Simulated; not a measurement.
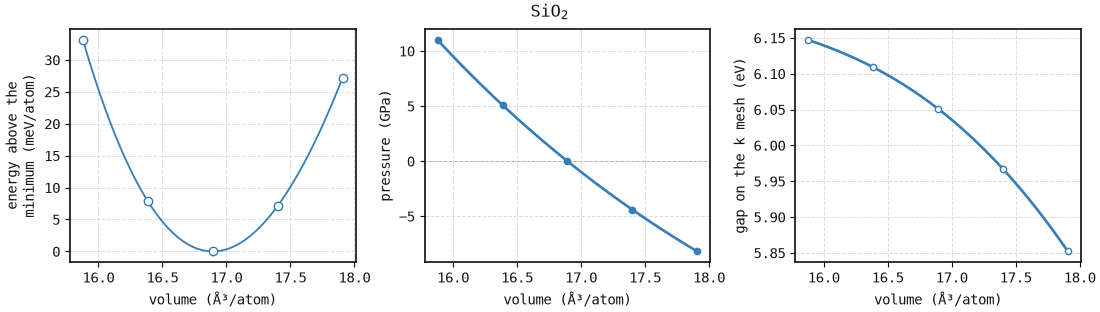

The figure shows the energy above the minimum, pressure and gap on the k mesh against volume for SiO₂, space group Fd-3m (No. 227).

Cell as given: a = 5.233 Å, b = 5.233 Å, c = 5.233 Å, α = 60.00°, β = 60.00°, γ = 60.00°; 6 atoms.

How it was computed, with an electronic-structure code: third-order Birch-Murnaghan fit to density functional energies at scaled volumes of the given relaxed cell, shape and atoms relaxed at each volume (as far as symmetry leaves them free); energies count from the fitted minimum; plane waves with PAW datasets, Γ-centred k mesh. Level: r2SCAN, no spin polarisation.

```tsv
setting	value
wave cutoff	500 eV
k mesh	6×6×6
occupations	Gaussian
smearing width	0.02 eV
```

What equilibrium volume and bulk modulus follow from the curve?

A third-order Birch–Murnaghan fit gives V0 = 16.89 Å³/atom, B0 = 158 GPa and B′ = 3.9.

How does the pressure vary with volume?

It falls from 11.00 GPa at volume 15.879 Å³/atom to −8.19 GPa at 17.907 Å³/atom, and changes sign near 16.89 Å³/atom.

The computed values:

| volume (Å³/atom) | energy above the minimum (meV/atom) | pressure (GPa) | gap on the k mesh (eV) |
| --- | --- | --- | --- |
| 15.879 | 33.1 | 11.00 | 6.147 |
| 16.386 | 7.9 | 5.09 | 6.109 |
| 16.893 | 0.0 | 0.00 | 6.051 |
| 17.400 | 7.1 | −4.40 | 5.967 |
| 17.907 | 27.2 | −8.19 | 5.852 |

Wall time of the runs with 6 atoms in the input, where recorded: r2SCAN single point (4 runs), 5.9 to 7.2 s each; r2SCAN cell relaxation, 23 s. They ran on one thread (processor not recorded). This isn't a like-for-like benchmark. The program was a development build.
